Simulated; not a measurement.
# Run report: Si₁₄H₅O, geometry relaxation (part 1 of 6)

Si₁₄H₅O (slab, 20 atoms in the cell), computed with DFT PBE, scalar-relativistic, plane waves, PAW, spin-polarised.

The structure derives from an entry of the Crystallography Open Database. The input holds or restrains some coordinates.

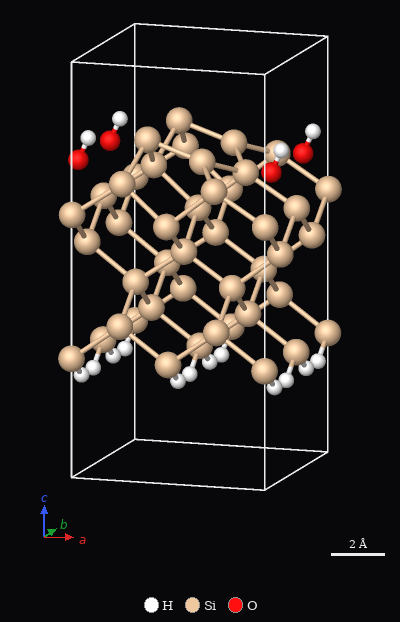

**Figure 1.** The starting structure (ball-and-stick view of the 1 × 2 repeat of the cell, with the vacuum cut short, seen slightly off an axis).

The input
```yaml
crystal:
  lattice:
    - [7.7352909777, 0.0, 0.0]
    - [0.0, 3.8676454889, 0.0]
    - [0.0, 0.0, 29.0448410572]
  atoms:
    - { symbol: H, position: [0.5, 0.6854455757, 0.2926509387] }
    - { symbol: H, position: [0.5, 0.3145544243, 0.2926509387] }
    - { symbol: H, position: [0.0, 0.3145544243, 0.2926509387] }
    - { symbol: H, position: [0.0, 0.6854455757, 0.2926509387] }
    - { symbol: Si, position: [0.5, 0.0, 0.3222715519] }
    - { symbol: Si, position: [0.0, 0.0, 0.3222715519] }
    - { symbol: Si, position: [0.75, 0.0, 0.3693511407] }
    - { symbol: Si, position: [0.25, 0.0, 0.3693511407] }
    - { symbol: Si, position: [0.75, 0.5, 0.4164307296] }
    - { symbol: Si, position: [0.25, 0.5, 0.4164307296] }
    - { symbol: Si, position: [-0.0004351419, 0.5, 0.4658687193] }
    - { symbol: Si, position: [0.5002414464, 0.5, 0.4611589674] }
    - { symbol: Si, position: [0.0029024696, 0.0, 0.514692488] }
    - { symbol: Si, position: [0.4910947289, 0.0, 0.5066764236] }
    - { symbol: Si, position: [0.2624717257, 0.0, 0.5602488947] }
    - { symbol: Si, position: [0.7380445814, 0.0, 0.5580534819] }
    - { symbol: Si, position: [0.311751419, 0.5, 0.6076357183] }
    - { symbol: Si, position: [0.5952550967, 0.5, 0.5827486231] }
    - { symbol: O, position: [-0.0464967421, 0.5, 0.574583377], spin: 1.0 }
    - { symbol: H, position: [0.0051924708, 0.4969948612, 0.6048813566] }
basis:
  ecutwfc: 420
kpoints:
  mp_grid: { grid: [4, 7, 1] }
hamiltonian:
  xc: pbe
scf:
  occupations: { method: gaussian, width: 0.05 }
output:
  forces: true
  eigenvalues: true
  populations: true
  write_density: true
  write_potential: true
  elf: true
  volumetric_format: npy
magnetization:
  spin_polarized: true
relax:
  adjacent_minimum: "off"
  f_tol: 0.03
  max_steps: 70
  constraints: [{ sites: [0, 1, 2, 3, 4, 5, 6, 7, 8, 9] }]
efield:
  axis: 3
  dipole_correction: true
```

Run as:
```bash
dft run input.yaml --threads 4 --pin off --max-ram 10240MiB --backend cpu --events-out ev --progress --plain --runs-dir out
```

Log
```
Engine: dft, x86_64-unknown-linux-gnu
Pseudopotentials: kind: paw
Pseudopotential: H, paw, valence charge 1, recommended cutoff 420 eV (normal), H.paw
Pseudopotential: Si, paw, valence charge 4, recommended cutoff 420 eV (normal), Si.paw
Pseudopotential: O, paw, valence charge 6, recommended cutoff 420 eV (normal), O.paw
Functional definition: PBE
  parameter kappa = 0.804
  parameter beta = 0.06672455060314922
  exchange = pbe_x(kappa = kappa, mu = beta*pi^2/3)
  correlation = pbe_c(beta = beta)
Crystal: 20 atoms, lattice volume = 868.945 Å³
Basis set: ecut = 420 eV, 17025 PW (Γ), exchange–correlation on 108×54×400 points (8 copies of the dense FFT grid, shifted against one another)
Bands: 54, of which v1, the nominal top of the filled ones, is band 34 counted from 1 (33 counted from 0)
Symmetry: 1 space group operations
k-points: 15 of 28 (time reversal used)
Non-local potential: H, projectors of the file, l = 0: 2, l = 1: 1
Non-local potential: Si, projectors of the file, l = 0: 2, l = 1: 2, l = 2: 2
Non-local potential: O, projectors of the file, l = 0: 2, l = 1: 2, l = 2: 1
PAW form: soft (Blöchl's): semilocal exchange-correlation on the pseudo side does not see the compensation charge
PAW one-centre angular grid: H, 110 points (default); XC on 64 Gauss nodes
PAW one-centre angular grid: Si, 110 points (default); XC on 64 Gauss nodes
PAW one-centre angular grid: O, 110 points (default); XC on 64 Gauss nodes
Initial density: superposition of atomic densities (neutral atoms: chi_scale 0, normalization atom)
Starting moments: Σ|m| = 1 μB on 1 of 20 sites
Initial wavefunctions: pseudopotential atomic-orbital guess
Functional: x = pbe(κ = 0.804, μ = 0.2195149727645171), c = pbe(β = 0.06672455060314922)
SCF iter   1: F=—  HF=-9547.094355 eV  |F-HF|=—  |Δ(HF+E_count)|=         —  Δρ=2.82e-2 (↑1.76e-2 ↓2.82e-2)  dr2=1.85e1  dr2_m=6.78e-1  M=0.040 μB ∫|m|=0.219 μB  β_m=0.30  ethr=3.10e-3  p=-0.000 e·Å  D=-3.66e-7 V/Å  ΔV_dip=0.00 eV  dr2_dipole=2.41e-1  V_vac-E_F(+/−)=7.03/7.03 eV  ⟨swp⟩=8.7  Hψ=9692  notcnv=0  defer=123
efield: sawtooth ramp at fractional position 0.9001 (placed from the atoms, in the widest stretch of the axis that holds none; the zero of the levels goes with the place), width 0.1000; the density the first Hamiltonian is built on has a dipole p = -0.000 e·Å; the dipole correction subtracts the counter field D = -3.66e-7 V/Å, which shifts the + side's vacuum level by +0.00 eV against the − side's; the planar-averaged density in the ramp window peaks in size at 9.6e-7 e/Å³
preconditioner: auto → LDOS  [metal: Δε(μ)=0.027 eV  Ē_g=8.629 eV  σ=0.050 eV  W_gap=0.28  n_scr=74 (ndim 8)  ℏωp=10.2 eV  f_vac=0.564  D(μ)=3.73/eV (n_scr^D=14)]
spin=Collinear: LDOS preconditioning applied to the charge; magnetization (m = ρ↑ − ρ↓) channel mixes plain (no charge-response kernel on spin).
SCF iter   2: F=—  HF=-9544.032896 eV  |F-HF|=—  |Δ(HF+E_count)|=    3.06e0  Δρ=1.56e-2 (↑1.12e-2 ↓1.56e-2)  dr2=6.15e0  dr2_m=3.02e-1  M=0.115 μB ∫|m|=0.249 μB  β_m=0.30  ethr=3.10e-3  p=-0.015 e·Å  D=-3.05e-3 V/Å  ΔV_dip=0.09 eV  dr2_dipole=1.27e-1  V_vac-E_F(+/−)=6.44/6.35 eV  ⟨swp⟩=2.7  Hψ=3141  notcnv=0  defer=431  κ⁻¹=1.0e0(r=1)
SCF iter   3: F=—  HF=-9543.059861 eV  |F-HF|=—  |Δ(HF+E_count)|=   9.73e-1  Δρ=9.31e-3 (↑9.31e-3 ↓8.82e-3)  dr2=3.73e0  dr2_m=2.89e-2  M=0.817 μB ∫|m|=0.848 μB  β_m=0.30  ethr=3.10e-3  p=-0.078 e·Å  D=-1.62e-2 V/Å  ΔV_dip=0.47 eV  dr2_dipole=9.46e-2  V_vac-E_F(+/−)=5.36/4.89 eV  ⟨swp⟩=3.0  Hψ=2943  notcnv=0  defer=423  κ⁻¹=2.7e-2(r=2)
SCF iter   4: F=—  HF=-9542.978429 eV  |F-HF|=—  |Δ(HF+E_count)|=   8.14e-2  Δρ=8.38e-3 (↑8.38e-3 ↓6.98e-3)  dr2=2.55e0  dr2_m=2.03e-2  M=0.790 μB ∫|m|=0.825 μB  β_m=0.30  ethr=3.10e-3  p=-0.070 e·Å  D=-1.46e-2 V/Å  ΔV_dip=0.42 eV  dr2_dipole=7.35e-2  V_vac-E_F(+/−)=5.44/5.02 eV  ⟨swp⟩=1.3  Hψ=1627  notcnv=0  defer=414  κ⁻¹=1.0e-3(r=3)
SCF iter   5: F=—  HF=-9542.767539 eV  |F-HF|=—  |Δ(HF+E_count)|=   2.11e-1  Δρ=6.23e-3 (↑3.34e-3 ↓6.23e-3)  dr2=5.63e-1  dr2_m=1.26e-1  M=0.100 μB ∫|m|=0.243 μB  β_m=0.30  ethr=3.10e-3  p=-0.074 e·Å  D=-1.54e-2 V/Å  ΔV_dip=0.45 eV  dr2_dipole=4.25e-3  V_vac-E_F(+/−)=5.31/4.87 eV  ⟨swp⟩=2.0  Hψ=2408  notcnv=0  defer=414  κ⁻¹=1.1e-4(r=4)
SCF iter   6: F=—  HF=-9542.772916 eV  |F-HF|=—  |Δ(HF+E_count)|=   5.38e-3  Δρ=5.04e-3 (↑2.33e-3 ↓5.04e-3)  dr2=3.55e-1  dr2_m=7.49e-2  M=0.084 μB ∫|m|=0.204 μB  β_m=0.30  ethr=8.40e-4  p=-0.070 e·Å  D=-1.46e-2 V/Å  ΔV_dip=0.43 eV  dr2_dipole=5.19e-3  V_vac-E_F(+/−)=5.21/4.78 eV  ⟨swp⟩=1.6  Hψ=1918  notcnv=0  defer=408  κ⁻¹=1.1e-4(r=5)
SCF iter   7: F=—  HF=-9542.772395 eV  |F-HF|=—  |Δ(HF+E_count)|=   5.22e-4  Δρ=2.99e-3 (↑1.74e-3 ↓2.99e-3)  dr2=8.05e-2  dr2_m=3.65e-2  M=0.138 μB ∫|m|=0.214 μB  β_m=0.30  ethr=5.29e-4  p=-0.050 e·Å  D=-1.04e-2 V/Å  ΔV_dip=0.30 eV  dr2_dipole=2.58e-3  V_vac-E_F(+/−)=5.03/4.73 eV  ⟨swp⟩=2.0  Hψ=1357  notcnv=0  defer=408  κ⁻¹=4.8e-5(r=6)
SCF iter   8: F=—  HF=-9542.782680 eV  |F-HF|=—  |Δ(HF+E_count)|=   1.03e-2  Δρ=2.25e-3 (↑9.52e-4 ↓2.25e-3)  dr2=2.45e-2  dr2_m=1.95e-2  M=0.175 μB ∫|m|=0.227 μB  β_m=0.30  ethr=1.20e-4  p=-0.022 e·Å  D=-4.67e-3 V/Å  ΔV_dip=0.14 eV  dr2_dipole=5.70e-5  V_vac-E_F(+/−)=4.92/4.78 eV  ⟨swp⟩=2.1  Hψ=2090  notcnv=0  defer=408  κ⁻¹=4.8e-5(r=7)
SCF iter   9: F=—  HF=-9542.784617 eV  |F-HF|=—  |Δ(HF+E_count)|=   1.94e-3  Δρ=1.43e-3 (↑9.29e-4 ↓1.43e-3)  dr2=5.94e-3  dr2_m=1.09e-2  M=0.192 μB ∫|m|=0.234 μB  β_m=1.15  ethr=3.66e-5  p=-0.019 e·Å  D=-3.91e-3 V/Å  ΔV_dip=0.11 eV  dr2_dipole=3.15e-5  V_vac-E_F(+/−)=4.90/4.79 eV  ⟨swp⟩=1.7  Hψ=1677  notcnv=0  defer=408
Mixer restart at iter 9: flushing history
spin-set hold released at iteration 9 (site moments contracting): the magnetisation degrees of freedom join the quasi-Newton model from the next iteration; the mixer history was flushed
SCF iter  10: F=—  HF=-9542.788134 eV  |F-HF|=—  |Δ(HF+E_count)|=   3.52e-3  Δρ=6.51e-4 (↑1.55e-4 ↓6.51e-4)  dr2=9.59e-3  dr2_m=6.72e-4  M=0.165 μB ∫|m|=0.193 μB  β_m=0.36  ethr=8.86e-6  p=-0.018 e·Å  D=-3.75e-3 V/Å  ΔV_dip=0.11 eV  dr2_dipole=1.48e-5  V_vac-E_F(+/−)=4.91/4.80 eV  ⟨swp⟩=2.0  Hψ=2524  notcnv=0  defer=408
density mixer auto → msr1: a metal under ldos (density of states about μ 0.59 of a free-electron gas's, 74 screened modes)
SCF iter  11: F=—  HF=-9542.789379 eV  |F-HF|=—  |Δ(HF+E_count)|=   1.25e-3  Δρ=5.67e-4 (↑1.25e-4 ↓5.67e-4)  dr2=6.89e-3  dr2_m=5.74e-4  M=0.163 μB ∫|m|=0.186 μB  β_m=0.68  ethr=8.86e-6  p=-0.017 e·Å  D=-3.56e-3 V/Å  ΔV_dip=0.10 eV  dr2_dipole=1.31e-5  V_vac-E_F(+/−)=4.90/4.80 eV  ⟨swp⟩=1.1  Hψ=1257  notcnv=0  defer=408
SCF iter  12: F=—  HF=-9542.790283 eV  |F-HF|=—  |Δ(HF+E_count)|=   9.04e-4  Δρ=1.32e-4 (↑8.20e-5 ↓1.32e-4)  dr2=3.13e-4  dr2_m=4.83e-5  M=0.148 μB ∫|m|=0.158 μB  β_m=0.77  ethr=8.86e-6  p=-0.013 e·Å  D=-2.75e-3 V/Å  ΔV_dip=0.08 eV  dr2_dipole=2.18e-6  V_vac-E_F(+/−)=4.87/4.79 eV  ⟨swp⟩=2.1  Hψ=2032  notcnv=0  defer=408
SCF iter  13: F=—  HF=-9542.790540 eV  |F-HF|=—  |Δ(HF+E_count)|=   2.57e-4  Δρ=4.04e-5 (↑3.53e-5 ↓4.04e-5)  dr2=2.10e-5  dr2_m=8.46e-6  M=0.150 μB ∫|m|=0.158 μB  β_m=0.83  ethr=4.68e-7  p=-0.013 e·Å  D=-2.65e-3 V/Å  ΔV_dip=0.08 eV  dr2_dipole=1.17e-7  V_vac-E_F(+/−)=4.87/4.79 eV  ⟨swp⟩=2.0  Hψ=2211  notcnv=0  defer=408
SCF iter  14: F=—  HF=-9542.790596 eV  |F-HF|=—  |Δ(HF+E_count)|=   5.58e-5  Δρ=2.78e-5 (↑2.78e-5 ↓2.52e-5)  dr2=7.31e-6  dr2_m=4.79e-6  M=0.157 μB ∫|m|=0.166 μB  β_m=0.92  ethr=3.13e-8  p=-0.013 e·Å  D=-2.63e-3 V/Å  ΔV_dip=0.08 eV  dr2_dipole=5.24e-9  V_vac-E_F(+/−)=4.87/4.79 eV  ⟨swp⟩=28.7  Hψ=19625  notcnv=0
SCF iter  15: F=—  HF=-9542.790627 eV  |F-HF|=—  |Δ(HF+E_count)|=   3.14e-5  Δρ=2.79e-5 (↑2.79e-5 ↓2.22e-5)  dr2=1.25e-5  dr2_m=4.28e-6  M=0.168 μB ∫|m|=0.177 μB  β_m=0.96  ethr=1.09e-8  p=-0.013 e·Å  D=-2.66e-3 V/Å  ΔV_dip=0.08 eV  dr2_dipole=3.61e-8  V_vac-E_F(+/−)=4.87/4.79 eV  ⟨swp⟩=18.4  Hψ=14676  notcnv=0
SCF iter  16: F=—  HF=-9542.790665 eV  |F-HF|=—  |Δ(HF+E_count)|=   3.82e-5  Δρ=2.70e-5 (↑2.70e-5 ↓2.40e-5)  dr2=1.98e-5  dr2_m=3.59e-6  M=0.185 μB ∫|m|=0.195 μB  β_m=0.98  ethr=1.09e-8  p=-0.013 e·Å  D=-2.67e-3 V/Å  ΔV_dip=0.08 eV  dr2_dipole=3.45e-7  V_vac-E_F(+/−)=4.87/4.80 eV  ⟨swp⟩=17.9  Hψ=15800  notcnv=0
SCF iter  17: F=—  HF=-9542.790714 eV  |F-HF|=—  |Δ(HF+E_count)|=   4.84e-5  Δρ=1.97e-5 (↑1.97e-5 ↓1.75e-5)  dr2=1.58e-5  dr2_m=1.72e-6  M=0.215 μB ∫|m|=0.228 μB  β_m=0.96  ethr=1.09e-8  p=-0.013 e·Å  D=-2.75e-3 V/Å  ΔV_dip=0.08 eV  dr2_dipole=5.19e-7  V_vac-E_F(+/−)=4.88/4.80 eV  ⟨swp⟩=18.5  Hψ=17572  notcnv=0
SCF iter  18: F=—  HF=-9542.790731 eV  |F-HF|=—  |Δ(HF+E_count)|=   1.74e-5  Δρ=1.19e-5 (↑8.23e-6 ↓1.19e-5)  dr2=6.96e-6  dr2_m=3.48e-7  M=0.244 μB ∫|m|=0.259 μB  β_m=0.88  ethr=1.09e-8  p=-0.014 e·Å  D=-2.84e-3 V/Å  ΔV_dip=0.08 eV  dr2_dipole=1.34e-7  V_vac-E_F(+/−)=4.88/4.80 eV  ⟨swp⟩=18.2  Hψ=17444  notcnv=0
SCF iter  19: F=—  HF=-9542.790730 eV  |F-HF|=—  |Δ(HF+E_count)|=   1.38e-6  Δρ=7.21e-6 (↑4.00e-6 ↓7.21e-6)  dr2=1.41e-6  dr2_m=1.79e-7  M=0.252 μB ∫|m|=0.268 μB  β_m=0.94  ethr=1.04e-8  p=-0.014 e·Å  D=-2.84e-3 V/Å  ΔV_dip=0.08 eV  dr2_dipole=1.96e-8  V_vac-E_F(+/−)=4.88/4.80 eV  ⟨swp⟩=16.2  Hψ=14025  notcnv=0
SCF iter  20: F=—  HF=-9542.790731 eV  |F-HF|=—  |Δ(HF+E_count)|=   1.25e-6  Δρ=4.31e-6 (↑3.19e-6 ↓4.31e-6)  dr2=8.27e-7  dr2_m=2.68e-8  M=0.241 μB ∫|m|=0.256 μB  β_m=0.82  ethr=2.10e-9  p=-0.013 e·Å  D=-2.81e-3 V/Å  ΔV_dip=0.08 eV  dr2_dipole=2.15e-9  V_vac-E_F(+/−)=4.88/4.80 eV  ⟨swp⟩=17.1  Hψ=14289  notcnv=0
SCF iter  21: F=-9542.790731 eV  HF=-9542.790731 eV  |F-HF|=3.51e-8  |Δ(HF+E_count)|=   3.40e-7  Δρ=1.93e-6 (↑1.93e-6 ↓1.35e-6)  dr2=8.46e-8  dr2_m=1.23e-8  M=0.243 μB ∫|m|=0.258 μB  ethr=1.23e-9  p=-0.013 e·Å  D=-2.81e-3 V/Å  ΔV_dip=0.08 eV  dr2_dipole=5.41e-10  V_vac-E_F(+/−)=4.88/4.80 eV  ⟨swp⟩=13.8  Hψ=11645  notcnv=0
SCF 1 converged in 21 iterations: F = -9542.790731 eV  dr2 = 8.46e-8
  greatest PAW one-centre occupation: 0.875 electrons in one spin orbital (limit 2), on the O atom at site 18 (counted from 0), in its partial waves of l = 0
relax step   1: F+E_penalty+E_count = -9542.79073145 eV  Δ(F+E_penalty+E_count) = +0.000e0 eV  max|allowed force component| = 8.758e-1 eV/Å  Δτ_max = 0.0000 Å  (21 SCF iters, dr2 threshold 2.25e-5 eV, accepted)
Initial density: handed on by an earlier stage of this run
Starting moments: Σ|m| = 1 μB on 1 of 20 sites; this step starts from the density that it was given
Initial wavefunctions: those handed on with the density
iter 1 solved again at ethr=2.30e-4 eV; its pass at ethr=3.10e-3 eV (dr2=1.54e-1 eV) is discarded
```

Cost: the PBE relaxation behind this (20 atoms in its input) took 38 min of wall time on 4 threads of Intel Xeon at 2.7 GHz, with a peak memory of 2.3 GiB. The host was shared with other jobs. The program was a development build.
